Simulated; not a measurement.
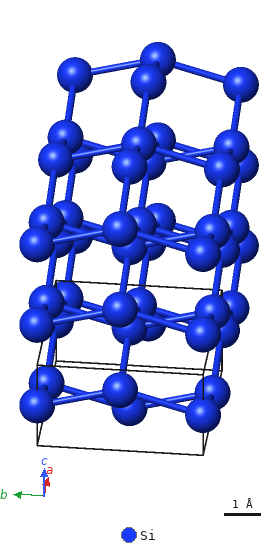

Reference structure: a symmetric starting cell of Si. Style: ball-and-stick. Shown: the conventional cell (2 times the calculation's cell), repeated 2 × 1 × 3 with one cell outlined, from a free direction. Lengths and directions refer to the drawn axes.

The calculation used DFT PBEsol, scalar-relativistic, plane waves, PAW. (plane-wave cutoff 420 eV; k-point mesh 18 × 18 × 18; occupations gaussian; smearing width 0.1 eV; no spin polarisation)

The variant: The cell is strained by +7.6 % along c and +1.6 % across it (volume +11.1 %), the atoms keeping their fractional coordinates. No relaxation follows. The starting cell wasn't computed here and needn't be at equilibrium, so the pressure needn't be due to the change alone.

Question: Predict the response.

Answer: Among the bonded contacts that change: Si–Si 2.463 → 2.514 Å. The space group stays I4_1/amd (No. 141). The pressure is −8.4 GPa (not all of it need come from the change, since the unchanged cell can be under pressure at this level too). The principal stresses (compression positive) are −10.4 GPa along c and −7.4 GPa across it. All forces vanish by symmetry.

Drawn alike, the variant:

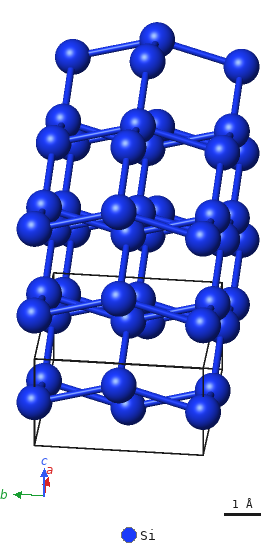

The PBEsol single point behind this (2 atoms in its input) took 12 s of wall time on one thread (processor not recorded). The program was a development build.
